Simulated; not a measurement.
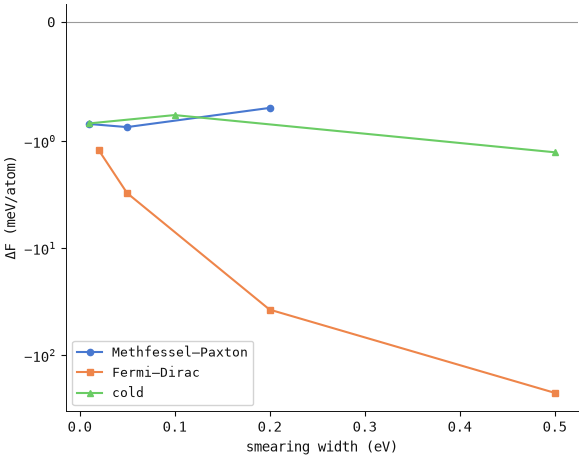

Free energy against smearing width for several smearing schemes.
The run: CaTl$_{3}$ (Pm-3m, 4 atoms in the cell), by the program, DFT PBE, scalar-relativistic, plane waves, PAW; cutoff 420 eV, 10×10×10 k-mesh.
ΔF is counted from the tetrahedron result.

**Which schemes tolerate a large width?**

Methfessel–Paxton smearing: within 1 meV/atom of zero at 0.2 eV. Fermi–Dirac smearing: −220 meV/atom at 0.5 eV. Cold smearing: −1.3 meV/atom at 0.5 eV. Plain smearing lowers the free energy by a term of second order in the width; Methfessel–Paxton and cold smearing are built to cancel that term.

Cost: 11 timed runs behind this (PBE single point; inputs of 4 atoms) took 5.5 to 7.1 s of wall time each (median 5.8 s), on 2 threads (processor not recorded). The program was a development build.
